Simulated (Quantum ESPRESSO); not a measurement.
MoS$_{2}$: single-point calculation (part 1 of 2)

MoS$_{2}$ (3 atoms in the cell), computed with Kohn-Sham DFT of a periodic cell, r2SCAN, SG15 PBE 1.2, no spin polarisation (Quantum ESPRESSO 7.5).

The structure derives from a Materials Project entry. The volume is scaled by 1.04.

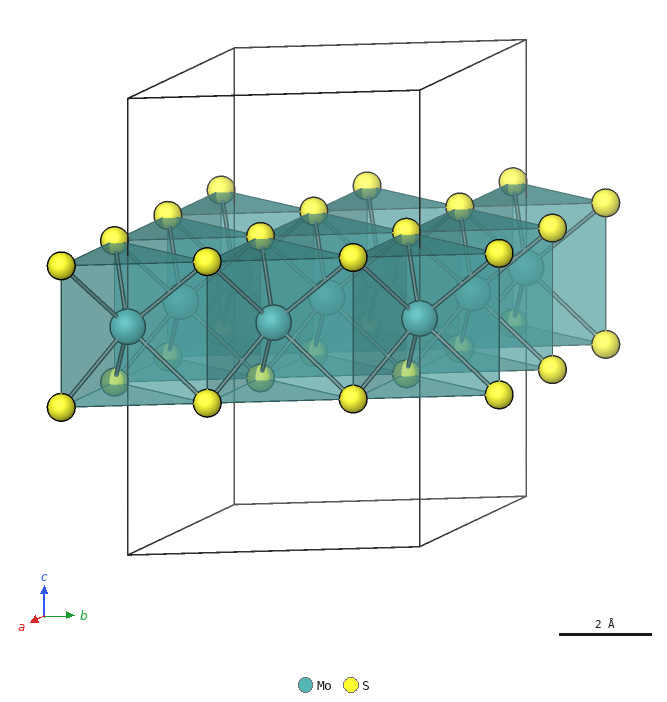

Figure 1. The structure (polyhedral view of the 2 × 2 repeat of the cell, with the vacuum cut short, seen slightly off an axis; polyhedra are completed across the faces of the cell). An atom can appear more than once, as a periodic image.

The input
```
&CONTROL
  calculation = 'scf'
  prefix = 'pwscf'
  outdir = './tmp'
  pseudo_dir = './pseudo'
  tstress = .true.
  disk_io = 'nowf'
/
&SYSTEM
  ibrav = 0
  nat = 3
  ntyp = 2
  ecutwfc = 70
  nbnd = 20
  input_dft = 'r2scan'
  occupations = 'smearing'
  smearing = 'fd'
  degauss = 0.00367493
  nosym = .true.
  nr1 = 36
  nr2 = 36
  nr3 = 180
/
&ELECTRONS
  conv_thr = 1d-08
  electron_maxstep = 120
  mixing_beta = 0.5
/
ATOMIC_SPECIES
Mo    95.9500 Mo_ONCV_PBE-1.2.upf
S     32.0600 S_ONCV_PBE-1.2.upf
CELL_PARAMETERS angstrom
   3.2260272831    0.0000000000    0.0000000000
  -1.6130136416    2.7938215805    0.0000000000
   0.0000000000    0.0000000000   17.5627129508
ATOMIC_POSITIONS crystal
Mo     0.0000000000    0.0000000000    0.0000000000
S      0.3333333333    0.6666666667    0.9105070200
S      0.3333333333    0.6666666667    0.0894929800
K_POINTS automatic
7 7 1 0 0 0
```

Run as:
```bash
OMP_NUM_THREADS=1 mpirun -n 4 pw.x -nk 2 -in pw.in > pw.out
```

The program's output
```
This program is part of the open-source Quantum ESPRESSO suite
     for quantum simulation of materials; please cite
         "P. Giannozzi et al., J. Phys.:Condens. Matter 21 395502 (2009);
         "P. Giannozzi et al., J. Phys.:Condens. Matter 29 465901 (2017);
         "P. Giannozzi et al., J. Chem. Phys. 152 154105 (2020);
          URL
     in publications or presentations arising from this work. More details at

     IMPORTANT: XC functional enforced from input :
     Exchange-correlation= R2SCAN
                           (   0   0   0   0   0 497 498)
     Any further DFT definition will be discarded
     Please, verify this is what you really want

     K-points division:     npool     =       2
     Subspace diagonalization in iterative solution of the eigenvalue problem:
     a serial algorithm will be used

     --------------------
     sticks:   dense  smooth     PW     G-vecs:    dense   smooth      PW
     Min         360     360    105                42252    42252    7107
     Max         361     361    106                42261    42261    7120
     Sum         721     721    211                84513    84513   14227

     Using Slab Decomposition

     bravais-lattice index     =            0
     lattice parameter (alat)  =       6.0963  a.u.
     unit-cell volume          =    1068.2057 (a.u.)^3
     number of atoms/cell      =            3
     number of atomic types    =            2
     number of electrons       =        26.00
     number of Kohn-Sham states=           20
     kinetic-energy cutoff     =      70.0000  Ry
     charge density cutoff     =     280.0000  Ry
     scf convergence threshold =      1.0E-08
     mixing beta               =       0.5000
     number of iterations used =            8  plain     mixing
     Exchange-correlation= R2SCAN
                           (   0   0   0   0   0 497 498)

     celldm(1)=   6.096308  celldm(2)=   0.000000  celldm(3)=   0.000000
     celldm(4)=   0.000000  celldm(5)=   0.000000  celldm(6)=   0.000000

     crystal axes: (cart. coord. in units of alat)
               a(1) = (   1.000000   0.000000   0.000000 )
               a(2) = (  -0.500000   0.866025   0.000000 )
               a(3) = (   0.000000   0.000000   5.444068 )

     reciprocal axes: (cart. coord. in units 2 pi/alat)
               b(1) = (  1.000000  0.577350 -0.000000 )
               b(2) = (  0.000000  1.154701  0.000000 )
               b(3) = (  0.000000 -0.000000  0.183686 )

     PseudoPot. # 1 for Mo read from file:
     Mo_ONCV_PBE-1.2.upf
     Pseudo is Norm-conserving, Zval = 14.0
     Generated using ONCVPSP code by D. R. Hamann
     Using radial grid of  602 points,  6 beta functions with:
                l(1) =   0
                l(2) =   0
                l(3) =   1
                l(4) =   1
                l(5) =   2
                l(6) =   2

     PseudoPot. # 2 for S  read from file:
     S_ONCV_PBE-1.2.upf
     Pseudo is Norm-conserving, Zval =  6.0
     Generated using ONCVPSP code by D. R. Hamann
     Using radial grid of  602 points,  4 beta functions with:
                l(1) =   0
                l(2) =   0
                l(3) =   1
                l(4) =   1

     atomic species   valence    mass     pseudopotential
     Mo               14.00    95.95000     Mo( 1.00)
     S                 6.00    32.06000     S ( 1.00)

     No symmetry found

   Cartesian axes

     site n.     atom                  positions (alat units)
         1        Mo     tau(   1) = (   0.0000000   0.0000000   0.0000000  )
         2        S      tau(   2) = (  -0.0000000   0.5773503   4.9568624  )
         3        S      tau(   3) = (  -0.0000000   0.5773503   0.4872059  )

     number of k points=    25  Fermi-Dirac smearing, width (Ry)=  0.0037
                       cart. coord. in units 2pi/alat
        k(    1) = (   0.0000000   0.0000000   0.0000000), wk =   0.0408163
        k(    2) = (   0.0000000   0.1649572   0.0000000), wk =   0.0816327
        k(    3) = (   0.0000000   0.3299144   0.0000000), wk =   0.0816327
        k(    4) = (   0.0000000   0.4948717   0.0000000), wk =   0.0816327
        k(    5) = (   0.1428571   0.0824786   0.0000000), wk =   0.0816327
        k(    6) = (   0.1428571   0.2474358   0.0000000), wk =   0.0816327
        k(    7) = (   0.1428571   0.4123930   0.0000000), wk =   0.0816327
        k(    8) = (   0.1428571   0.5773503   0.0000000), wk =   0.0816327
        k(    9) = (   0.1428571  -0.4123930   0.0000000), wk =   0.0816327
        k(   10) = (   0.1428571  -0.2474358   0.0000000), wk =   0.0816327
        k(   11) = (   0.1428571  -0.0824786   0.0000000), wk =   0.0816327
        k(   12) = (   0.2857143   0.1649572   0.0000000), wk =   0.0816327
        k(   13) = (   0.2857143   0.3299144   0.0000000), wk =   0.0816327
        k(   14) = (   0.2857143   0.4948717   0.0000000), wk =   0.0816327
        k(   15) = (   0.2857143   0.6598289   0.0000000), wk =   0.0816327
        k(   16) = (   0.2857143  -0.3299144   0.0000000), wk =   0.0816327
        k(   17) = (   0.2857143  -0.1649572   0.0000000), wk =   0.0816327
        k(   18) = (   0.2857143   0.0000000   0.0000000), wk =   0.0816327
        k(   19) = (   0.4285714   0.2474358   0.0000000), wk =   0.0816327
        k(   20) = (   0.4285714   0.4123930   0.0000000), wk =   0.0816327
        k(   21) = (   0.4285714   0.5773503   0.0000000), wk =   0.0816327
        k(   22) = (   0.4285714   0.7423075   0.0000000), wk =   0.0816327
        k(   23) = (   0.4285714  -0.2474358   0.0000000), wk =   0.0816327
        k(   24) = (   0.4285714  -0.0824786   0.0000000), wk =   0.0816327
        k(   25) = (   0.4285714   0.0824786   0.0000000), wk =   0.0816327

     Dense  grid:    84513 G-vectors     FFT dimensions: (  36,  36, 180)

     WARNING: libxc functional with ID  497 depends
      on external parameters: check the user_guide of
      QE if you need to modify them or to check their
      default values.

     WARNING: libxc functional with ID  498 depends
      on external parameters: check the user_guide of
      QE if you need to modify them or to check their
      default values.

     Initial potential from superposition of free atoms

     starting charge      25.8886, renormalised to      26.0000

     negative rho (up,down):  2.815E-04 0.000E+00
     Starting wfcs are random

     Self-consistent Calculation

     iteration #  1     ecut=    70.00 Ry     beta= 0.50
     Davidson diagonalization with overlap
     c_bands:  1 eigenvalues not converged
     c_bands:  3 eigenvalues not converged
     c_bands:  2 eigenvalues not converged
     c_bands:  3 eigenvalues not converged
     c_bands:  3 eigenvalues not converged
     c_bands:  2 eigenvalues not converged
     c_bands:  4 eigenvalues not converged
     c_bands:  3 eigenvalues not converged
     c_bands:  1 eigenvalues not converged
     c_bands:  3 eigenvalues not converged
     c_bands:  4 eigenvalues not converged
     c_bands:  4 eigenvalues not converged
     c_bands:  3 eigenvalues not converged
     ethr =  1.00E-02,  avg # of iterations = 40.0

     total energy              =    1807.54108411 Ry
     estimated scf accuracy    <   21071.86307738 Ry

     iteration #  2     ecut=    70.00 Ry     beta= 0.50
     Davidson diagonalization with overlap
     c_bands:  2 eigenvalues not converged
     ethr =  1.00E-02,  avg # of iterations = 34.9

     total energy              =    -293.89397071 Ry
     estimated scf accuracy    <    5624.77186031 Ry

     iteration #  3     ecut=    70.00 Ry     beta= 0.50
     Davidson diagonalization with overlap
     ethr =  1.00E-02,  avg # of iterations =  8.2

     total energy              =    -237.22056714 Ry
     estimated scf accuracy    <    2399.66878003 Ry

     iteration #  4     ecut=    70.00 Ry     beta= 0.50
     Davidson diagonalization with overlap
     ethr =  1.00E-02,  avg # of iterations =  6.4

     total energy              =    -223.39176791 Ry
     estimated scf accuracy    <    1338.95508002 Ry

     iteration #  5     ecut=    70.00 Ry     beta= 0.50
     Davidson diagonalization with overlap
     ethr =  1.00E-02,  avg # of iterations =  1.8

     total energy              =    -180.59959523 Ry
     estimated scf accuracy    <     985.59251492 Ry

     iteration #  6     ecut=    70.00 Ry     beta= 0.50
     Davidson diagonalization with overlap
     ethr =  1.00E-02,  avg # of iterations =  5.3

     total energy              =    -190.97887058 Ry
     estimated scf accuracy    <     243.41670279 Ry

     iteration #  7     ecut=    70.00 Ry     beta= 0.50
     Davidson diagonalization with overlap
     ethr =  1.00E-02,  avg # of iterations =  2.0

     total energy              =    -187.15634195 Ry
     estimated scf accuracy    <     337.62684987 Ry

     iteration #  8     ecut=    70.00 Ry     beta= 0.50
     Davidson diagonalization with overlap
     ethr =  1.00E-02,  avg # of iterations =  1.0

     negative rho (up,down):  1.057E-03 0.000E+00

     total energy              =    -178.03362624 Ry
     estimated scf accuracy    <     234.95884464 Ry

     iteration #  9     ecut=    70.00 Ry     beta= 0.50
     Davidson diagonalization with overlap
     ethr =  1.00E-02,  avg # of iterations =  4.8

     negative rho (up,down):  1.196E-02 0.000E+00

     total energy              =    -179.80404730 Ry
     estimated scf accuracy    <      13.21356120 Ry

     iteration # 10     ecut=    70.00 Ry     beta= 0.50
     Davidson diagonalization with overlap
     ethr =  1.00E-02,  avg # of iterations =  2.1

     negative rho (up,down):  4.734E-02 0.000E+00

     total energy              =    -181.26725565 Ry
     estimated scf accuracy    <      21.53301929 Ry

     iteration # 11     ecut=    70.00 Ry     beta= 0.50
     Davidson diagonalization with overlap
     ethr =  1.00E-02,  avg # of iterations =  6.0

     negative rho (up,down):  8.273E-02 0.000E+00

     total energy              =    -175.34698664 Ry
     estimated scf accuracy    <      92.80172367 Ry

     iteration # 12     ecut=    70.00 Ry     beta= 0.50
     Davidson diagonalization with overlap
     ethr =  1.00E-02,  avg # of iterations =  7.0

     negative rho (up,down):  1.520E-01 0.000E+00

     total energy              =    -178.34920872 Ry
     estimated scf accuracy    <       4.12590221 Ry

     iteration # 13     ecut=    70.00 Ry     beta= 0.50
     Davidson diagonalization with overlap
     ethr =  1.00E-02,  avg # of iterations =  4.0

     negative rho (up,down):  2.436E-01 0.000E+00

     total energy              =    -178.15390284 Ry
     estimated scf accuracy    <       4.94271802 Ry

     iteration # 14     ecut=    70.00 Ry     beta= 0.50
     Davidson diagonalization with overlap
     ethr =  1.00E-02,  avg # of iterations =  2.0

     negative rho (up,down):  4.135E-01 0.000E+00

     total energy              =    -178.10500419 Ry
     estimated scf accuracy    <       0.86387504 Ry

     iteration # 15     ecut=    70.00 Ry     beta= 0.50
     Davidson diagonalization with overlap
     ethr =  3.32E-03,  avg # of iterations =  6.6

     negative rho (up,down):  3.899E-01 0.000E+00

     total energy              =    -174.40958365 Ry
     estimated scf accuracy    <      24.35027589 Ry

     iteration # 16     ecut=    70.00 Ry     beta= 0.50
     Davidson diagonalization with overlap
     ethr =  3.32E-03,  avg # of iterations =  5.0

     negative rho (up,down):  3.625E-01 0.000E+00

     total energy              =    -178.25353318 Ry
     estimated scf accuracy    <       0.64540532 Ry

     iteration # 17     ecut=    70.00 Ry     beta= 0.50
     Davidson diagonalization with overlap
     ethr =  2.48E-03,  avg # of iterations =  2.8

     negative rho (up,down):  3.358E-01 0.000E+00

     total energy              =    -178.27683249 Ry
     estimated scf accuracy    <       0.18519900 Ry

     iteration # 18     ecut=    70.00 Ry     beta= 0.50
     Davidson diagonalization with overlap
     ethr =  7.12E-04,  avg # of iterations =  3.6

     negative rho (up,down):  1.840E-01 0.000E+00

     total energy              =    -178.24315027 Ry
     estimated scf accuracy    <       0.14278872 Ry
```

A run of the r2SCAN single point behind this (3 atoms in its input) took 5.7 min of wall time on 4 MPI ranks of Arm Neoverse V2. The host was shared with other jobs, which can slow a run.
